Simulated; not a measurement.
Input structure:

```cif
data_structure
_symmetry_space_group_name_H-M 'P 1'
_symmetry_Int_Tables_number 1
_cell_length_a 5.8669
_cell_length_b 5.8669
_cell_length_c 5.8669
_cell_angle_alpha 90.000
_cell_angle_beta 90.000
_cell_angle_gamma 90.000
_cell_volume 201.94
loop_
_atom_site_label
_atom_site_type_symbol
_atom_site_fract_x
_atom_site_fract_y
_atom_site_fract_z
_atom_site_occupancy
Mn1 Mn 0.25000 0.25000 0.75000 1
Mn2 Mn 0.25000 0.75000 0.75000 1
Mn3 Mn 0.00000 0.00000 0.00000 1
Al1 Al 0.50000 0.00000 0.00000 1
Mn4 Mn 0.25000 0.75000 0.25000 1
Mn5 Mn 0.25000 0.25000 0.25000 1
Mn6 Mn 0.00000 0.50000 0.50000 1
Al2 Al 0.50000 0.50000 0.50000 1
Mn7 Mn 0.75000 0.25000 0.25000 1
Mn8 Mn 0.75000 0.75000 0.25000 1
Mn9 Mn 0.50000 0.00000 0.50000 1
Al3 Al 0.00000 0.00000 0.50000 1
Mn10 Mn 0.75000 0.75000 0.75000 1
Mn11 Mn 0.75000 0.25000 0.75000 1
Mn12 Mn 0.50000 0.50000 0.00000 1
Al4 Al 0.00000 0.50000 0.00000 1
```

> Say what kind of structure these coordinates give.

The material is Mn₃Al. Space group Fm-3m (No. 225), lattice face-centred cubic. The arrangement is known as D0₃ (BiF₃ or Fe₃Al type). Content of the cell: 12 Mn, 4 Al (Z = 4). Each Al atom is coordinated by eight Mn in a cubic arrangement at 2.54 Å. Mn takes two kinds of site: 8c with four Mn and four Al in a cubic arrangement (2.54 Å to Mn, 2.54 Å to Al); 4a with eight Mn in a cubic arrangement at 2.54 Å. Some metal-metal contacts may not be counted. The bonds build a three-dimensional framework.

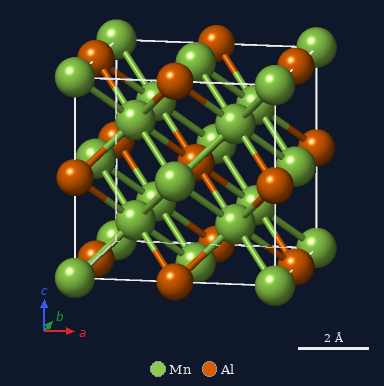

We look at a ball-and-stick model of the crystal slightly off an axis. Thin lines show the conventional unit cell, with boundary atoms drawn in all their periodic places. Colours: manganese green, aluminium orange.

Provenance: a structure listed in the Materials Project. The cell was then strained or its atoms displaced on purpose. A calculation with the program used it as input.

At this level of theory the cell isn't at rest (stretched, at -12 GPa), so its distances can differ from those at equilibrium, the more so the softer the solid.

The PBEsol single point behind this (4 atoms in its input) took 12 s of wall time on one thread of Intel Xeon 6975P-C (Granite Rapids), with a peak memory of 0.53 GiB. Launch command: `dft run input.yaml --threads 1 --pin off --max-ram 2560MiB --backend cpu --events-out ev --progress --plain --runs-dir out`. The host was shared, and the program was a development build.
